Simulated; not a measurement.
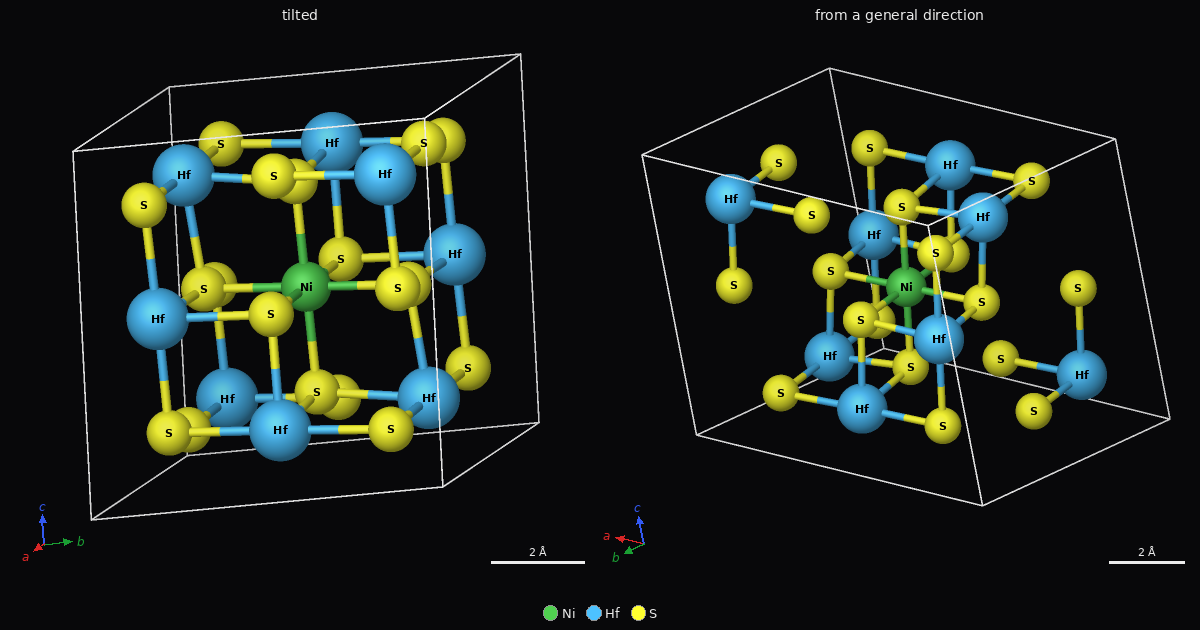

Ball-and-stick drawing of the structure, looking slightly off an axis and from a general direction. Atoms at the boundary of the supercell (the box) are drawn once for each face, edge or corner they touch. The host is HfS$_{2}$, in a cell of 27 sites, and the cell is neutral.

Q: What imperfection does the supercell contain?

A: Nickel on a hafnium site (a substitutional impurity). It is bonded to six S in an octahedral arrangement at about 2.4 Å. Not all metal-metal contacts are counted.

Computational set-up: DFT PBE+D3(BJ), scalar-relativistic, plane waves, PAW, a basis cut at 420 eV, a 2×2×2 mesh of k-points, Gaussian smearing of 0.01 eV, collinear spins.

Q: Does the defect carry a magnetic moment?

A: No net moment.

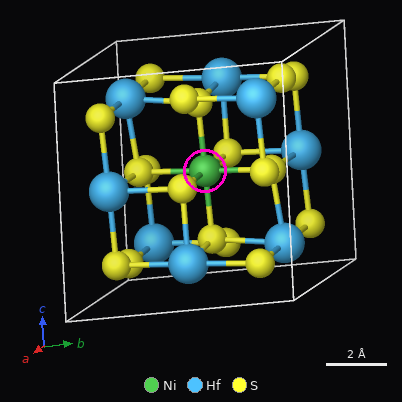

The same cell with a ring at the defect's site.

The atoms were relaxed in the host's cell with the program, DFT PBE+D3(BJ), scalar-relativistic, plane waves, PAW.

Time and hardware: the PBE+D3(BJ) relaxation behind this (27 atoms in its input) took 2.2 min (wall time) on 4 threads of Arm Neoverse V2, with a peak memory of 2.6 GiB. The machine was shared, so the time is rough. The program was a development build.
